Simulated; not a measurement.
Geometry relaxation of C

The run: geometry relaxation of C (slab, 6 atoms in the cell). Method and program: DFT PBE+D3(BJ), scalar-relativistic, plane waves, PAW, no spin polarisation.

The structure derives from an entry of the Crystallography Open Database. The input holds or restrains some coordinates. It belongs to a series of runs on one base structure; here: clean slab, lower half held. Figures and captions count atoms from 1; the log counts them from 0 in places.

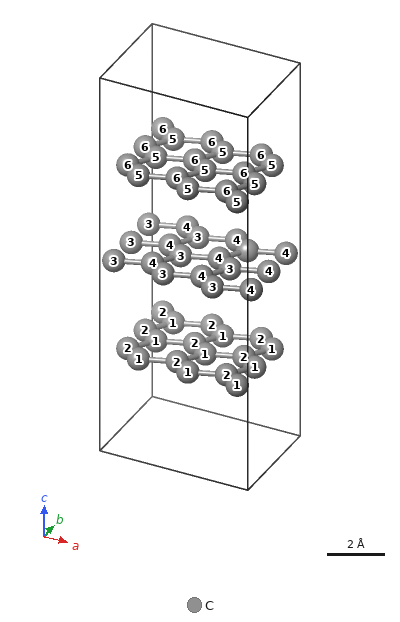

*The input geometry (ball-and-stick view of the 3 × 3 repeat of the cell, with the vacuum cut short, seen slightly off an axis; atoms are numbered from 1 in the order of the input). An atom can appear more than once, as a periodic image.*

Near neighbours in the periodic cell (some may lie outside the picture): C has 3 C at 1.42 Å.

**Results in brief**

```tsv
quantity	value
outcome	converged under the restraints of the input
electrons treated	24
free energy	−1506.3762 eV
work function, top face	4.27 eV
work function, bottom face	4.27 eV
Fermi energy	0.499 eV
gap on the k-point mesh	none (metallic)
final volume	125.15 Å³
work function (upper face)	4.27 eV
largest force (length of the vector) at the end, held atoms and coordinates included	0.006 eV/Å
hardware	1 thread of Intel Xeon (Sapphire Rapids), 64 GiB of memory available, shared host
wall time	16 s
peak memory	0.43 GiB
```

**Notes**

Warnings of the run: the exchange-correlation potential is rough where the density is thin.

**The input**
```yaml
crystal:
  lattice:
    - [2.4656258796, 0.0, 0.0]
    - [-1.2328129398, 2.1341717713, 0.0]
    - [0.0, 0.0, 23.7842703304]
  atoms:
    - { symbol: C, position: [0.6666996624, 0.3333993247, 0.3573790527] }
    - { symbol: C, position: [0.3333003376, 0.6666006753, 0.3573790527] }
    - { symbol: C, position: [0.1666996624, 0.3333993247, 0.5] }
    - { symbol: C, position: [0.8333003376, 0.6666006753, 0.5] }
    - { symbol: C, position: [0.6666996624, 0.3333993247, 0.6426209473] }
    - { symbol: C, position: [0.3333003376, 0.6666006753, 0.6426209473] }
basis:
  ecutwfc: 420
kpoints:
  mp_grid: { grid: [12, 12, 1] }
hamiltonian:
  xc: pbe
  dispersion: d3bj
scf:
  occupations: { method: gaussian, width: 0.05 }
output:
  forces: true
  eigenvalues: true
  write_density: true
  write_potential: true
  elf: true
  volumetric_format: npy
relax:
  adjacent_minimum: "off"
  f_tol: 0.03
  max_steps: 70
  constraints: [{ sites: [0, 1] }]
efield:
  axis: 3
  dipole_correction: true
  ramp_width: 0.04
```

Launch command:
```bash
dft run input.yaml --threads 1 --pin off --max-ram 2560MiB --backend cpu --events-out ev --progress --plain --runs-dir out
```

**What the program printed**
```
Engine: dft, x86_64-unknown-linux-gnu
Pseudopotentials: kind: paw
Pseudopotential: C, paw, valence charge 4, recommended cutoff 420 eV (normal), C.paw
Functional definition: PBE
  parameter kappa = 0.804
  parameter beta = 0.06672455060314922
  exchange = pbe_x(kappa = kappa, mu = beta*pi^2/3)
  correlation = pbe_c(beta = beta)
Crystal: 6 atoms, lattice volume = 125.154 Å³
Basis set: ecut = 420 eV, 2353 PW (Γ), exchange–correlation on 36×36×320 points (8 copies of the dense FFT grid, shifted against one another)
Bands: 18, of which v1, the nominal top of the filled ones, is band 12 counted from 1 (11 counted from 0)
Symmetry: 4 space group operations
k-points: 43 of 144
Non-local potential: C, projectors of the file, l = 0: 2, l = 1: 2, l = 2: 1
PAW form: soft (Blöchl's): semilocal exchange-correlation on the pseudo side does not see the compensation charge
PAW one-centre angular grid: C, 110 points (default); XC on 64 Gauss nodes
Initial density: superposition of atomic densities (neutral atoms: chi_scale 0, normalization atom), corrected by the library's trained network
Initial wavefunctions: pseudopotential atomic-orbital guess
Functional: x = pbe(κ = 0.804, μ = 0.2195149727645171), c = pbe(β = 0.06672455060314922)
SCF iter   1: F=—  HF=-1506.374807 eV  |F-HF|=—  |Δ(HF+E_count)|=         —  Δρ=2.05e-3  dr2=5.37e-3  ethr=1.77e-3  p=0.000 e·Å  D=1.84e-13 V/Å  ΔV_dip=-0.00 eV  dr2_dipole=1.89e-7  V_vac-E_F(+/−)=4.48/4.48 eV  ⟨swp⟩=7.7  Hψ=4751  notcnv=0
efield: sawtooth ramp at fractional position 0.9800 (placed from the atoms, in the widest stretch of the axis that holds none; the zero of the levels goes with the place), width 0.0400; the density the first Hamiltonian is built on has a dipole p = 0.000 e·Å; the dipole correction subtracts the counter field D = 1.84e-13 V/Å, which shifts the + side's vacuum level by -0.00 eV against the − side's; the planar-averaged density in the ramp window peaks in size at 1.3e-5 e/Å³
preconditioner: auto → LDOS  [metal: Δε(μ)=0.000 eV  Ē_g=15.093 eV  σ=0.050 eV  W_gap=0.00  n_scr=14 (ndim 8)  ℏωp=16.3 eV  f_vac=0.563  D(μ)=0.63/eV (n_scr^D=6)  β→1.0]
SCF iter   2: F=—  HF=-1506.376429 eV  |F-HF|=—  |Δ(HF+E_count)|=   1.62e-3  Δρ=5.90e-4  dr2=1.36e-3  ethr=2.24e-5  p=-0.000 e·Å  D=-9.38e-6 V/Å  ΔV_dip=0.00 eV  dr2_dipole=4.13e-8  V_vac-E_F(+/−)=4.25/4.25 eV  ⟨swp⟩=3.1  Hψ=1922  notcnv=0  defer=48
SCF iter   3: F=—  HF=-1506.376604 eV  |F-HF|=—  |Δ(HF+E_count)|=   1.75e-4  Δρ=4.54e-4  dr2=1.77e-3  ethr=5.68e-6  p=-0.000 e·Å  D=-8.82e-6 V/Å  ΔV_dip=0.00 eV  dr2_dipole=1.63e-8  V_vac-E_F(+/−)=4.29/4.29 eV  ⟨swp⟩=2.1  Hψ=1507  notcnv=0  defer=46
SCF iter   4: F=—  HF=-1506.376296 eV  |F-HF|=—  |Δ(HF+E_count)|=   3.08e-4  Δρ=1.82e-4  dr2=2.66e-4  ethr=5.68e-6  p=-0.000 e·Å  D=-7.13e-6 V/Å  ΔV_dip=0.00 eV  dr2_dipole=7.64e-9  V_vac-E_F(+/−)=4.28/4.28 eV  ⟨swp⟩=1.8  Hψ=969  notcnv=0  defer=44
iter 5 did not close the SCF: its close was put off for the readings that it lacked (scf_convergence_deferred on its scf_iter line)
SCF iter   5: F=-1506.376238 eV  HF=-1506.376250 eV  |F-HF|=1.25e-5  |Δ(HF+E_count)|=   4.55e-5  Δρ=4.19e-5  dr2=1.37e-5  ethr=1.11e-6  p=-0.000 e·Å  D=-6.26e-6 V/Å  ΔV_dip=0.00 eV  dr2_dipole=3.77e-9  V_vac-E_F(+/−)=4.27/4.27 eV  ⟨swp⟩=1.9  Hψ=900  notcnv=0  defer=44
SCF iter   6: F=-1506.376248 eV  HF=-1506.376248 eV  |F-HF|=2.48e-8  |Δ(HF+E_count)|=   2.40e-6  Δρ=4.88e-6  dr2=9.51e-8  ethr=5.69e-8  p=-0.000 e·Å  D=-4.10e-6 V/Å  ΔV_dip=0.00 eV  dr2_dipole=1.79e-9  V_vac-E_F(+/−)=4.27/4.27 eV  ⟨swp⟩=16.5  Hψ=6995  notcnv=0
SCF 1 converged in 6 iterations: F = -1506.376248 eV  dr2 = 9.51e-8
  greatest PAW one-centre occupation: 0.673 electrons in one spin orbital (limit 2), on the C atom at site 3 (counted from 0), in its partial waves of l = 0
relax step   1: F+E_penalty+E_count = -1506.37624794 eV  Δ(F+E_penalty+E_count) = +0.000e0 eV  max|allowed force component| = 5.835e-3 eV/Å  Δτ_max = 0.0000 Å  (6 SCF iters, dr2 threshold 2.25e-5 eV, accepted)
Initial density: handed on by an earlier stage of this run
Initial wavefunctions: those handed on with the density
iter 1 solved again at ethr=4.18e-10 eV; its pass at ethr=3.10e-3 eV (dr2=1.00e-7 eV) is discarded
SCF iter   1: F=—  HF=-1506.376177 eV  |F-HF|=—  |Δ(HF+E_count)|=         —  Δρ=4.87e-6  dr2=1.01e-7  ethr=4.18e-10  p=-0.000 e·Å  D=-4.10e-6 V/Å  ΔV_dip=0.00 eV  dr2_dipole=1.79e-9  V_vac-E_F(+/−)=4.27/4.27 eV  ⟨swp⟩=1.0  Hψ=2580  notcnv=0
efield: sawtooth ramp at fractional position 0.9800 (handed on by an earlier solve), width 0.0400; the density the first Hamiltonian is built on has a dipole p = -0.000 e·Å; the dipole correction subtracts the counter field D = -4.10e-6 V/Å, which shifts the + side's vacuum level by +0.00 eV against the − side's; the planar-averaged density in the ramp window peaks in size at 6.6e-8 e/Å³
preconditioner: auto → LDOS  [metal: Δε(μ)=0.001 eV  Ē_g=15.066 eV  σ=0.050 eV  W_gap=0.01  n_scr=14 (ndim 8)  ℏωp=16.3 eV  f_vac=0.562  D(μ)=0.63/eV (n_scr^D=6)  β→1.0]
SCF iter   2: F=—  HF=-1506.376248 eV  |F-HF|=—  |Δ(HF+E_count)|=   7.13e-5  Δρ=6.91e-6  dr2=4.25e-7  ethr=4.18e-10  p=-0.000 e·Å  D=-2.35e-6 V/Å  ΔV_dip=0.00 eV  dr2_dipole=5.32e-10  V_vac-E_F(+/−)=4.27/4.27 eV  ⟨swp⟩=2.0  Hψ=1277  notcnv=0
iter 3 did not close the SCF: its close was put off until two iterations running show no level that it waits for move by more than its bar (scf_convergence_deferred on its scf_iter line)
SCF iter   3: F=-1506.376248 eV  HF=-1506.376248 eV  |F-HF|=1.76e-9  |Δ(HF+E_count)|=   4.86e-8  Δρ=1.11e-6  dr2=3.73e-9  ethr=4.17e-10  p=-0.000 e·Å  D=-1.98e-6 V/Å  ΔV_dip=0.00 eV  dr2_dipole=3.91e-10  V_vac-E_F(+/−)=4.27/4.27 eV  ⟨swp⟩=10.1  Hψ=5625  notcnv=0
iter 4 did not close the SCF: its close was put off until two iterations running show no level that it waits for move by more than its bar (scf_convergence_deferred on its scf_iter line)
SCF iter   4: F=-1506.376248 eV  HF=-1506.376248 eV  |F-HF|=1.58e-10  |Δ(HF+E_count)|=   4.53e-9  Δρ=2.15e-7  dr2=3.33e-10  ethr=1.55e-11  p=-0.000 e·Å  D=-1.15e-6 V/Å  ΔV_dip=0.00 eV  dr2_dipole=1.37e-10  V_vac-E_F(+/−)=4.27/4.27 eV  ⟨swp⟩=7.3  Hψ=4631  notcnv=0
SCF iter   5: F=-1506.376248 eV  HF=-1506.376248 eV  |F-HF|=1.36e-12  |Δ(HF+E_count)|=  1.91e-10  Δρ=7.01e-8  dr2=5.45e-11  ethr=1.39e-12  p=-0.000 e·Å  D=-5.42e-7 V/Å  ΔV_dip=0.00 eV  dr2_dipole=2.55e-11  V_vac-E_F(+/−)=4.27/4.27 eV  ⟨swp⟩=5.8  Hψ=3971  notcnv=0
SCF 2 converged in 5 iterations: F = -1506.376248 eV  dr2 = 5.45e-11
relax step   2: F+E_penalty+E_count = -1506.37624800 eV  Δ(F+E_penalty+E_count) = -6.344e-8 eV  max|allowed force component| = 5.773e-3 eV/Å  Δτ_max = 0.0000 Å  (5 SCF iters, accepted)
```

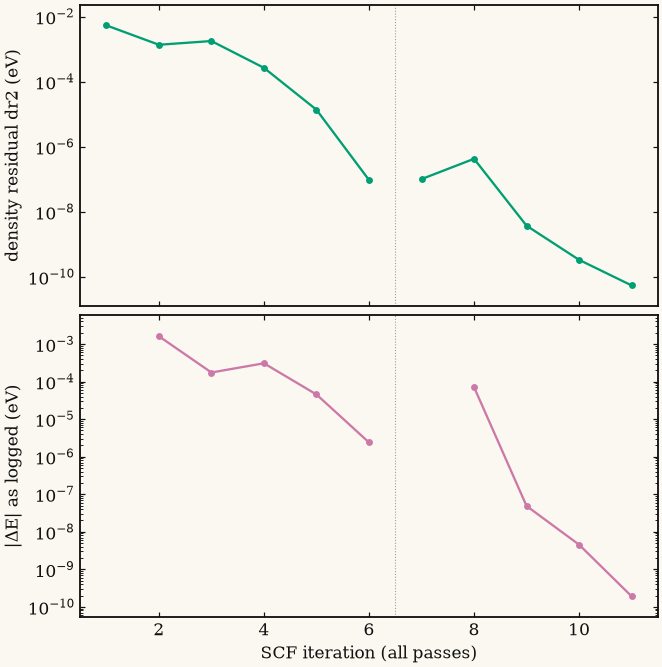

*Convergence of the self-consistent field: density residual dr2 and size of the energy change against the SCF iteration. The dotted lines part the SCF passes of the relaxation: geometry steps, rejected trials and re-solves on a re-selected basis.*

The passes take 6 and 5 iterations.

```
WARN: The output density's exchange-correlation potential varies sharply where the density is thin. Do not read a vacuum level from v_tot or v_xc, or from such a field of the output density. On a cell that repeats whose density bears no net charge and no dipole along the vacuum's axis use v_es (v_loc + v_h of the components); under efield.dipole_correction with no amplitude use v_es + v_field, which holds any external_charges[].barrier, or the levels of the report's work_function block, which leave it out; under a non-zero efield.amplitude the vacuum is tilted and has no level; on a cell that repeats and bears such a dipole with no correction it is tilted too, and efield.dipole_correction with no amplitude gives each side of its ramp a level where efield: is served; in a cell that repeats whose density bears a net charge (total_charge, or a fill off its count) it is curved and has none; of a slab under crystal.periodic whose density bears no net charge use v_es, which has a level on each side, short of where the two are joined; of another it falls or rises all the way out and has none; of a slab beside external_charges read slab_vacuum_level instead, which it has where they leave it neutral. The grid or the basis barely resolves most such structure, and the values can differ between equally converged runs; as a rule a tighter scf.convergence.dr2_threshold does not remove it. Where the density itself ripples (under the LDA too) a higher basis.ecutwfc lessens it. The files hold the spikes' plane waves up to the density's cutoff. Files: v_tot_of_output_density and the like, and their columns of v_z.tsv (output.write_potential); v_xc_of_output_density and the like, and their columns of v_comp_z.tsv (output.write_potential_components). Measured: with its Gaussian average of σ = 0.25 Å subtracted twice, the exchange-correlation potential is over 0.1 eV at 45 of the grid points where the equally averaged density (valence and model cores) is under 1e-3 e/Å³, and 0.221 eV at the most among them, at an averaged density of 4.0e-8 e/Å³. The input density's (outcome.potential() and, of a run that writes arrays, v_tot and v_xc) is over 0.1 eV, so measured, at 24 points of its own thin density, 0.139 eV at the most. See output.write_potential in the manual, Limitations
SCF converged after 5 iterations
Free energy (F): -1506.376248 eV
Harris-Foulkes:  -1506.376248 eV  (|F-HF|=1.36e-12)
Internal energy: -1506.375464 eV  (E = F + TS)
E sigma→0 (E₀):  -1506.375856 eV
Entropy (-TS):   -0.000784 eV (-0.131 meV/atom)
Fermi energy:    0.499042 eV
Dipole field:    D = 0.000008 V/Å  (p = 0.000006 e·Å, saw-weighted, corrected)
Work function:   Φ+ = 4.2719 eV   Φ− = 4.2720 eV
Levels:          The Fermi level and band energies are counted from a zero that moves with the ramp; work functions are not
--- Per-component energies (eV) ---
  E_band       = -207.424009
  E_kinetic    = 545.484068
  E_local      = -14699.687724  (includes V_loc(G=0)·N_el)
  E_nonlocal   = 163.820499
  E_hartree    = 7090.186086
  E_xc         = -288.009280
  E_vxc        = -356.584542  (∫ρ·V_xc dr)
  E_paw        = -596.070047  (= ΣΔE_a)
  E_vpaw       = -40.828471  (= ΣTr[D̂ρ^β])
  E_aug_tail   = 0.000045  (compensation charges beyond the density's cutoff)
  E_efield     = 0.000000  (sawtooth field / dipole correction)
  E_vefield    = 0.000000  (∫n·V_field dr)
  E_ewald      = 6278.682937
  E_disp       = -0.782048  (pairwise vdW)
  E_smearing   = -0.000784  (= −TS)
  E_closure    = -0.000000  (closes the sum)
  Σ components = -1506.376248   (vs F -1506.376248, Δ=0.00e0)
--- Forces (eV/Å), atoms counted from 1 ---
  atom   1  C      0.00000000    -0.00577799    -0.00137913
  atom   2  C      0.00000000     0.00577799    -0.00137913
  atom   3  C      0.00000000    -0.00570844     0.00000162
  atom   4  C      0.00000000     0.00570844     0.00000162
  atom   5  C      0.00000000    -0.00577314     0.00137872
  atom   6  C      0.00000000     0.00577314     0.00137872
  max |Σ_I F_I| component: 2.43e-6 eV/Å
--- Band table (eV; the first three rows and the last of 43) ---
  k-point 0: bands = ["-19.1191", "-19.0232", "-18.9239", "-7.7488", "-7.1321", "-6.4436", "-2.5473", "-2.5382", "-2.5304", "-2.5281", "-2.5238", "-2.5209", "3.9813", "4.1743", "5.0047", "5.9949", "5.9973", "7.6823"]
  k-point 1: bands = ["-18.9540", "-18.8591", "-18.7608", "-7.5492", "-6.9359", "-6.2519", "-3.1869", "-3.1802", "-3.1689", "-2.8880", "-2.8779", "-2.8626", "4.2020", "4.3970", "5.2295", "6.2019", "6.2209", "7.8978"]
  k-point 2: bands = ["-18.4605", "-18.3685", "-18.2731", "-6.9548", "-6.3525", "-5.6825", "-4.8372", "-4.8202", "-4.7992", "-3.6850", "-3.6733", "-3.6564", "4.8637", "5.0642", "5.9035", "6.8212", "6.8907", "8.5246"]
  k-point 42: bands = ["-14.8104", "-14.7413", "-14.6692", "-10.0766", "-10.0297", "-9.9788", "-8.4926", "-8.4596", "-8.4229", "-2.6978", "-2.2454", "-1.7692", "2.9328", "3.3159", "3.7193", "9.8338", "9.9650", "10.7013"]
--- Relaxed structure (2 steps of the walk, 2 accepted, 0 SCFs on fresh bases) ---
  F+E_penalty+E_count = -1506.37624800 eV   max|allowed force component| = 5.773e-3 eV/Å
  atoms:
    - { symbol: C, position: [0.66669966235, 0.33339932470000005, 0.3573790527] }
    - { symbol: C, position: [0.33330033765, 0.6666006753, 0.3573790527] }
    - { symbol: C, position: [0.16669966235000003, 0.33339932470000005, 0.49999999999999994] }
    - { symbol: C, position: [0.83330033765, 0.6666006753, 0.49999999999999994] }
    - { symbol: C, position: [0.66669966235, 0.33339932470000005, 0.6426209473] }
    - { symbol: C, position: [0.33330033765, 0.6666006753, 0.6426209473] }
```

**Trajectory as extended XYZ (Å, eV, eV/Å), 2 frames, from step=1 to step=2**
```
6
Lattice="2.4656 0.0000 0.0000 -1.2328 2.1342 0.0000 0.0000 0.0000 23.7843" Properties=species:S:1:pos:R:3:forces:R:3 step=1 energy=-1506.37625
C     1.2328    0.7115    8.5000    0.0000  -0.0057  -0.0014
C     0.0000    1.4226    8.5000    0.0000   0.0057  -0.0014
C     0.0000    0.7115   11.8921    0.0000  -0.0058   0.0000
C     1.2328    1.4226   11.8921    0.0000   0.0058   0.0000
C     1.2328    0.7115   15.2843    0.0000  -0.0057   0.0014
C     0.0000    1.4226   15.2843    0.0000   0.0057   0.0014
6
Lattice="2.4656 0.0000 0.0000 -1.2328 2.1342 0.0000 0.0000 0.0000 23.7843" Properties=species:S:1:pos:R:3:forces:R:3 step=2 energy=-1506.37625
C     1.2328    0.7115    8.5000    0.0000  -0.0058  -0.0014
C     0.0000    1.4226    8.5000    0.0000   0.0058  -0.0014
C     0.0000    0.7115   11.8921    0.0000  -0.0057   0.0000
C     1.2328    1.4226   11.8921    0.0000   0.0057   0.0000
C     1.2328    0.7115   15.2843    0.0000  -0.0058   0.0014
C     0.0000    1.4226   15.2843    0.0000   0.0058   0.0014
```

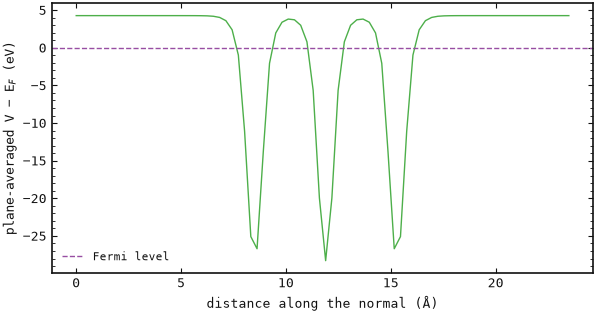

*Plane average of the electrostatic potential energy of an electron across the cell, from the Fermi level.*

The vacuum level lies 4.27 eV above the Fermi level.

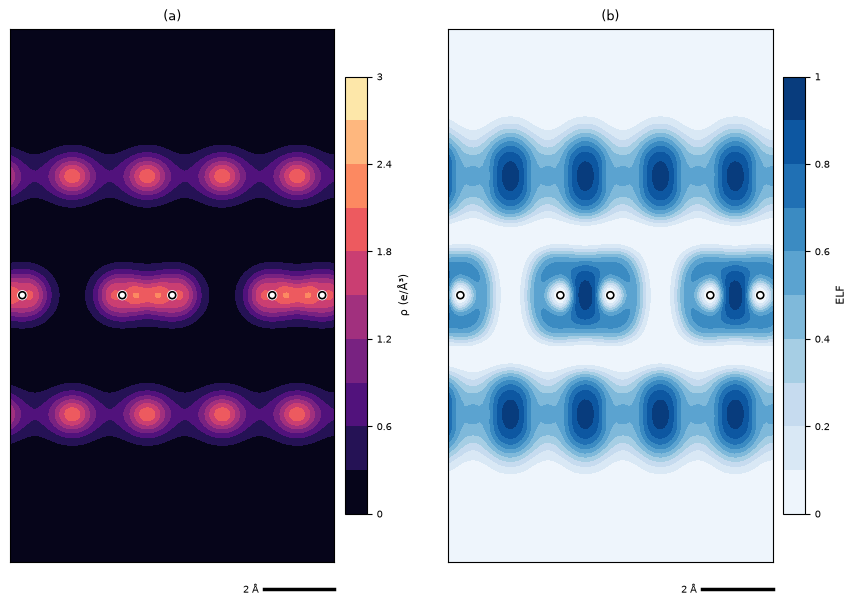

*(a) valence electron density; (b) electron localisation function on the (110) plane of the calculation cell, a cut from vacuum to vacuum. Circles mark the nuclei in the plane (C).*

Atoms in the plane: C. C–C (1.42 Å): ρ at the midpoint is about 2 e/Å³; the ELF peaks at about 0.95 between the atoms, as expected for localised, shared-pair bonding. The density dies away to nearly zero in the vacuum. In a PAW calculation such maps are meaningful between the atoms, not at the nuclei.

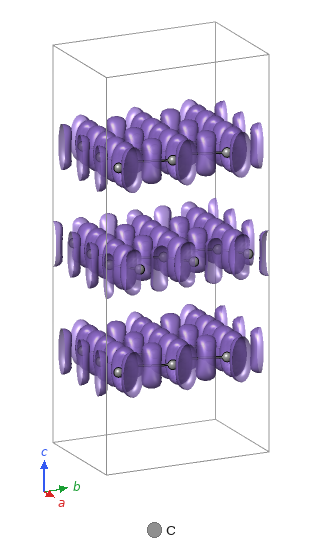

*Isosurface of the ELF at 0.75 (purple), seen slightly off an axis. Only the valence region is drawn (cores and ρ < 0.01 e/Å³ removed). Sticks mark near contacts.*

Profiles from the grid: C–C (1.42 Å): the ELF peaks at about 0.95 between the atoms, which marks a covalent bond.
